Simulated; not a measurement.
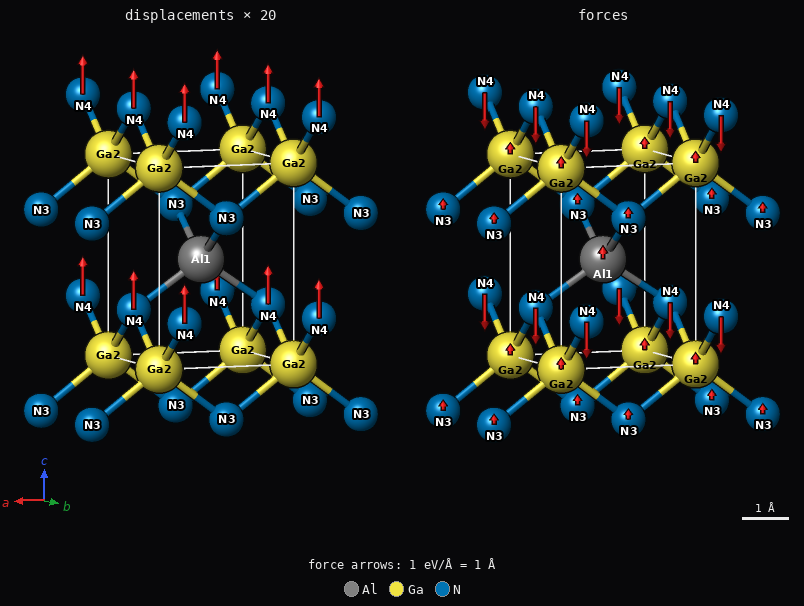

Left: a symmetric starting cell of AlGaN2, with red arrows for the displacements applied to it. Right: the displaced structure with the computed forces. A ball-and-stick model of the cell of the calculation, seen from a free direction.

Theory: DFT PBE, scalar-relativistic, plane waves, PAW. Set-up: plane-wave cutoff 420 eV; k-point mesh 10 × 10 × 6; occupations gaussian; smearing width 0.02 eV; no spin polarisation.

> How do the forces relate to the distortion?

A single atom, N4, is moved by 0.05 Å along +c. No relaxation follows. The starting cell wasn't computed here and needn't be at equilibrium, so the pressure needn't be due to the change alone. The pressure is 5.2 GPa (not all of it need come from the change, since the unchanged cell can be under pressure at this level too). The principal stresses (compression positive) are 6.9 GPa along a, 4.7 GPa along c, 3.9 GPa along b. The largest force is 0.85 eV/Å, on N4, along −c. The forces mostly point back along the displacements (cosine −0.87). Among the bonded contacts that change: Ga–N 1.951 → 1.951 to 1.978 Å, Al–N 1.891 → 1.867 to 1.891 Å. The space group (tolerance 0.01 Å) goes from P-4m2 (No. 115) to Pmm2 (No. 25).

Cost: the PBE single point behind this (4 atoms in its input) took 11 s of wall time on one thread (processor not recorded). The program was a development build.
